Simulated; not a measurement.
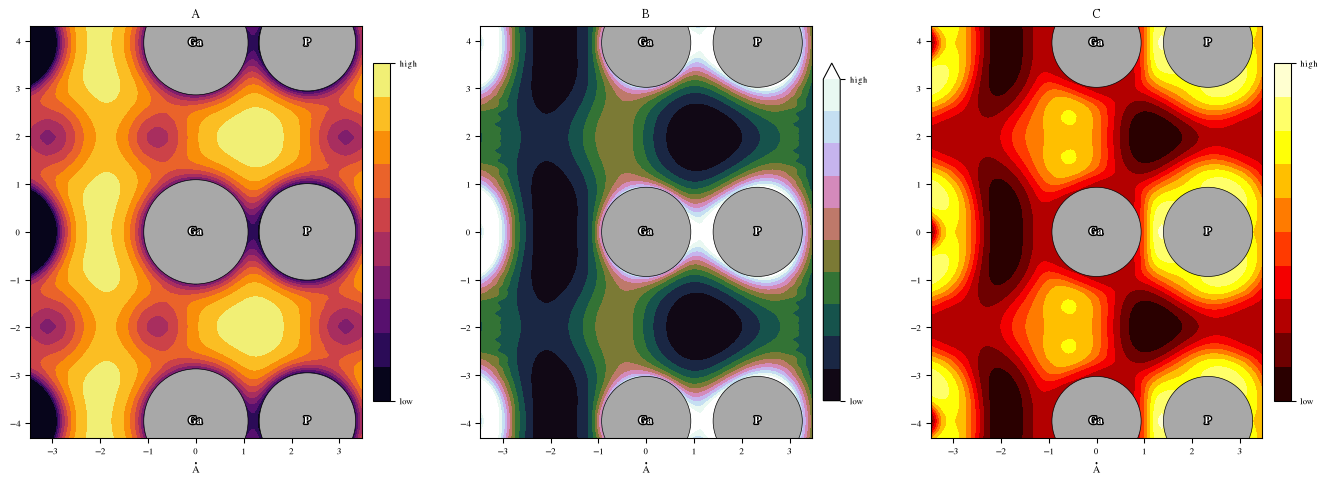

GaP: 3 fields on the (11̄0) plane of the conventional cell, with unlabelled colour scales. Grey discs cover the atomic cores.

Space group P6₃mc; a structure from a database of computed crystals, not necessarily the ambient phase; changed on purpose from its base cell (strain +0.030 along x and y, -0.015 along z, atoms carried along); not relaxed (largest force 0.4 eV/Å); computed pressure about −4 GPa in this cell.

Computed with DFT PBEsol, scalar-relativistic, plane waves, PAW.

Match the panels to the quantities (electron localisation function, electrostatic potential energy of an electron and valence pseudo-density).

Answer. Panel A: electrostatic potential energy of an electron (low next to the atoms, rising into the space between them). Panel B: valence pseudo-density. Panel C: electron localisation function. From the grid: Ga–P (2.33 Å): the density is about 0.55 e/Å³ at the midpoint; the ELF peaks at about 0.90 in the valence shell of P, 0.7 Å from its nucleus, and is about 0.75 at the midpoint.

Time and hardware: the PBEsol single point behind this (4 atoms in its input) took 16 s (wall time) on one thread of Intel Xeon at 2.7 GHz, with a peak memory of 0.39 GiB. The host was shared with other jobs. The program was a development build.
